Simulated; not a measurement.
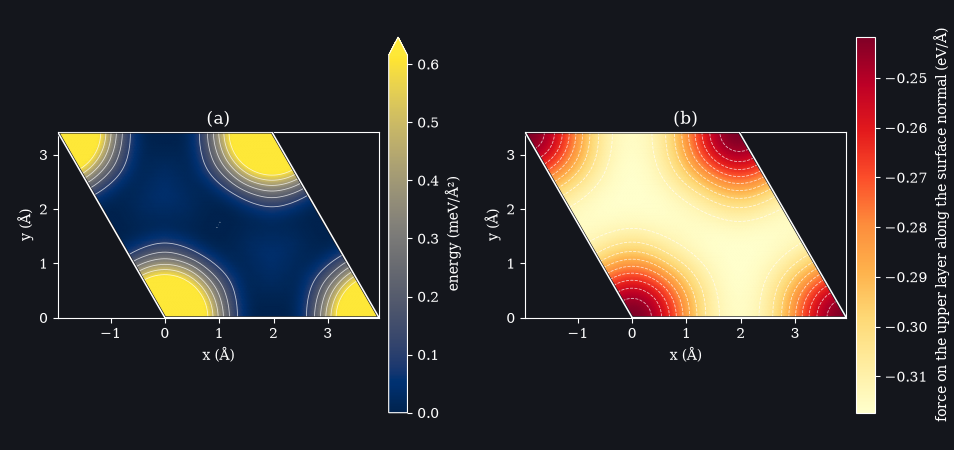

A bilayer of two TePt sheets, the upper one turned by 180 degrees about the normal (8 atoms in the cell). The upper layer of a bilayer is slid over the lower one; relaxed at each slide: nothing; the origin of the map has Te5 above Te4; the distance between the facing planes is held at 3.73 Å. Places are given modulo a cell vector. The map is drawn in real space over the plane of the slide. Grid: 6 × 6 points; 7 points were computed and 29 follow by symmetry. Energies are in meV/Å², from the lowest grid point. At a held distance the lowest stacking need not be the one that binds best once the distance relaxes. Level of theory: DFT PBE+D3(BJ), scalar-relativistic, plane waves, PAW. Settings: cutoff 420 eV, k-mesh 9×9×1, gaussian smearing 0.1 eV, no spin polarisation.

Panel (a) is the energy and panel (b) the computed force on the upper layer along the surface normal on the same grid.

In the figure: a smooth colour map with a few white contour lines, the outline of one cell of the plane, one colour for all values above the top of the scale. Between grid points the surface is interpolated.

Question: How does the force on the upper layer along the surface normal vary over the map, and what is it at the lowest grid point?

Answer: It runs from −0.32 eV/Å at (2/6, 4/6) of the cell vectors to −0.24 eV/Å at (0/6, 0/6) of the cell vectors. At the lowest grid point, (0/6, 3/6) of the cell vectors, it is −0.32 eV/Å.

```csv
"second ↓, first →",0/6,1/6,2/6,3/6,4/6,5/6
5/6,−0.26,−0.29,−0.31,−0.31,−0.29,−0.26
4/6,−0.30,−0.31,−0.32,−0.31,−0.30,−0.29
3/6,−0.32,−0.31,−0.31,−0.32,−0.31,−0.31
2/6,−0.30,−0.29,−0.30,−0.31,−0.32,−0.31
1/6,−0.26,−0.26,−0.29,−0.31,−0.31,−0.29
0/6,−0.24,−0.26,−0.30,−0.32,−0.30,−0.26
```

PAW datasets: the set soft_1.

Timing: the run behind this (8 atoms in its input) took 9.7 min of wall time on one thread of Arm Neoverse V1. Command: `dft run input.yaml --threads 1 --pin off --max-ram 3072MiB --backend cpu --events-out ev --progress --plain --runs-dir out`. The host was shared, and the program was a development build.
